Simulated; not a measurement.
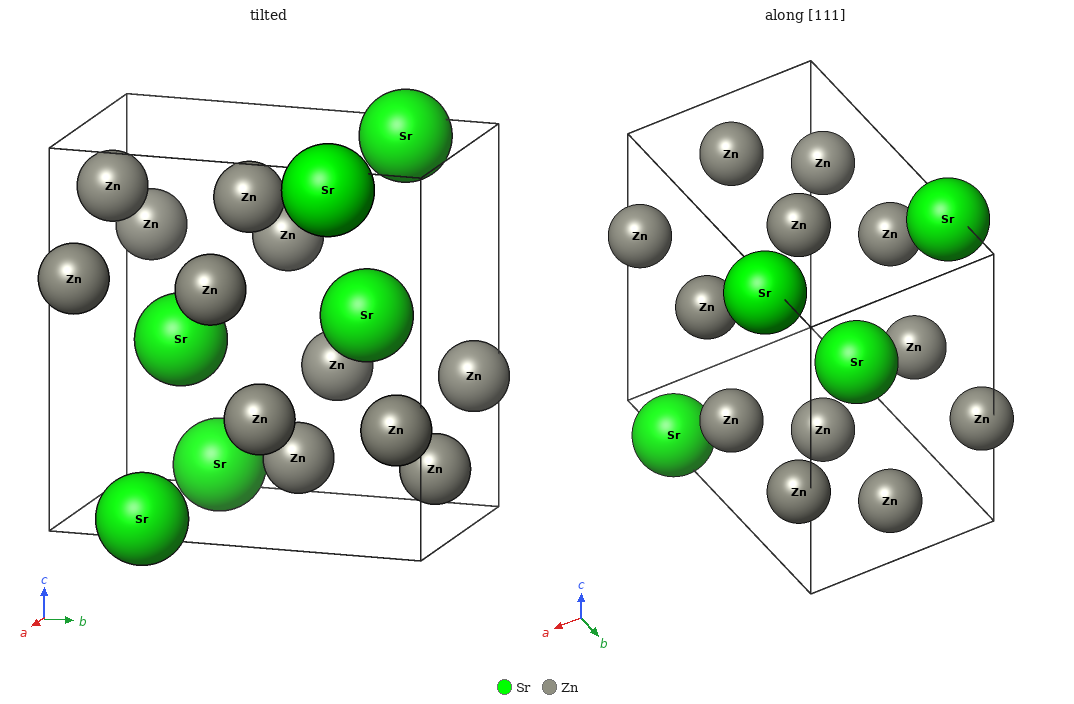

Spheres-only model, viewed slightly off an axis and along [111]. One conventional unit cell is outlined, and atoms on its boundary appear in each equivalent place.

State composition, symmetry and coordination.

The stoichiometry is SrZn2. The structure has Imma (No. 74) symmetry and a body-centred orthorhombic lattice. The cell holds 12 atoms (4 Sr, 8 Zn), Z = 4. The Sr atoms are each bonded to twelve Zn. Zn bonds to six Sr and four Zn.

The structure was taken from a structure as deposited in the Crystallography Open Database. Earlier steps of the study may have refined or changed the cell and positions. It was run through an electronic-structure code as a DFT input.

At this level of theory the cell isn't at rest (stretched, at -4 GPa), so its distances can differ from those at equilibrium, the more so the softer the solid.

Run time: the LDA single point behind this (6 atoms in its input) took 5.5 min on one thread of Arm Neoverse V1, with a peak memory of 2 GiB. The host was shared, and the program was a development build.
